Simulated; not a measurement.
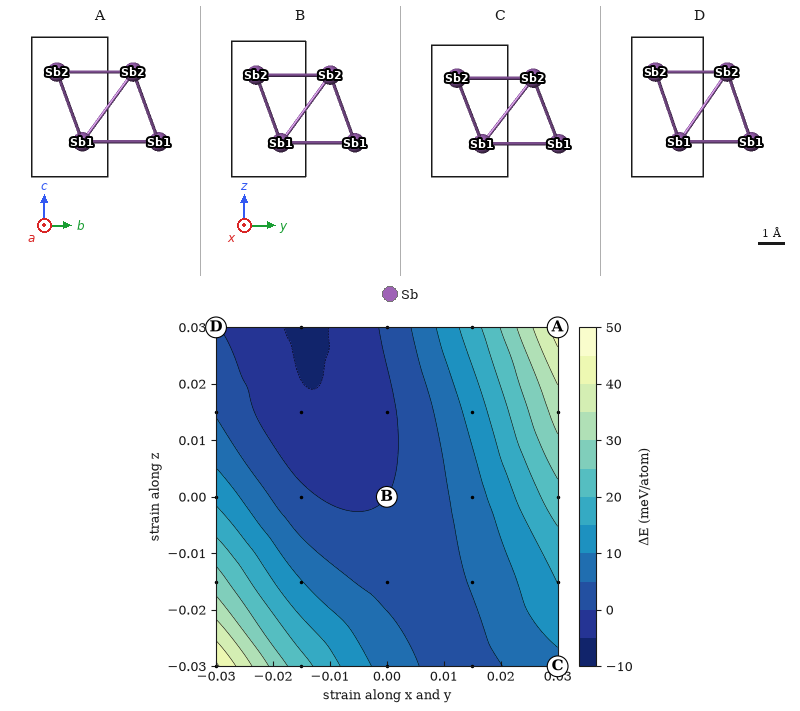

Solid Sb (P6_3/mmc): the cell is strained equally along x and y and separately along z, with the atoms kept at their fractional coordinates. x, y and z are the Cartesian axes of the input. The map is interpolated between the computed points (dots). The lettered frames are marked on it. The picture is a ball-and-stick view of the cell of the calculation, repeated 2 × 2 × 1 with one cell outlined, seen along the a axis.

Computed with DFT PBE+D3(BJ), scalar-relativistic, plane waves, PAW. (plane-wave cutoff 420 eV; k-point mesh 18 × 18 × 10; occupations gaussian; smearing width 0.15 eV; no spin polarisation). Energies (free energies at the smearing named) are counted from the cell as listed in its source, which wasn't relaxed.

### What does the map show?

In pairs of (strain along x and y; strain along z): the lowest computed point lies at (−0.015, 0.030) (−5.6 meV/atom), the highest at (−0.030, −0.030) (45.9 meV/atom). It lies on the edge of the grid, so the true minimum may be outside the range scanned. The pressure runs from −5.0 GPa at (0.030, 0.030) to 7.2 GPa at (−0.030, −0.030). The frames lie at A (0.030, 0.030): 42.5 meV/atom, B (0.000, 0.000): 0.0 meV/atom, C (0.030, −0.030): 8.4 meV/atom, D (−0.030, 0.030): 0.2 meV/atom.

The computed points:

Rows: strain along x and y; columns: strain along z; values in meV/atom.

|  | −0.030 | −0.015 | 0.000 | 0.015 | 0.030 |
| --- | --- | --- | --- | --- | --- |
| −0.030 | 45.9 | 27.6 | 13.8 | 4.7 | 0.2 |
| −0.015 | 22.1 | 10.2 | 1.1 | −4.2 | −5.6 |
| 0.000 | 8.1 | 3.5 | 0.0 | −1.0 | 1.1 |
| 0.015 | 3.5 | 5.3 | 7.9 | 11.8 | 17.9 |
| 0.030 | 8.4 | 15.1 | 23.1 | 32.1 | 42.5 |

Timing: 25 of the runs behind this (PBE+D3(BJ) single point; inputs of 2 atoms) needed 2.4 to 3.2 s of wall time each (median 2.6 s), on one thread (processor not recorded). The program was a development build.
